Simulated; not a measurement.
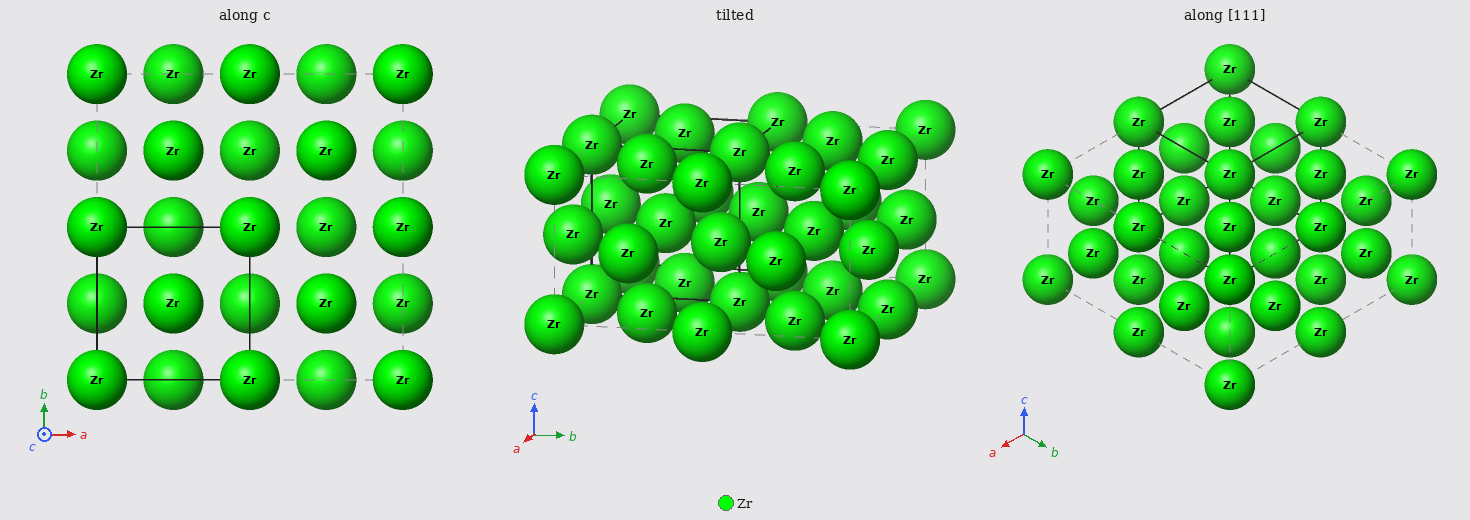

We look at a spheres-only model of the crystal along the c axis, slightly off an axis and along [111]. The drawing covers 2×2×1 cells, and the solid lines enclose one conventional unit cell. Cell: a = 4.451 Å, b = 4.451 Å, c = 4.451 Å, α = 90.00°, β = 90.00°, γ = 90.00°.

What can be read from this drawing?

- The element is zirconium.
- The symmetry is that of Fm-3m (No. 225), on a face-centred cubic lattice.
- The structure is of the kind named face-centred cubic (Cu type).
- The cell holds four atoms.
- Zr is coordinated by twelve Zr in a cuboctahedral arrangement at about 3.1 Å.

The structure was taken from a structure as deposited in the Crystallography Open Database. The cell was then strained or its atoms displaced on purpose. It went into a calculation with the program.

At this level of theory the cell isn't at rest (compressed, at 6 GPa), so its distances can differ from those at equilibrium, the more so the softer the solid.

Timing: the r2SCAN single point behind this needed 8.3 s on one thread (processor not recorded). Command: `dft run input.yaml --threads 1 --pin off --max-ram 1331MiB --backend cpu --events-out ev --progress --plain --runs-dir out`. The program was a development build.
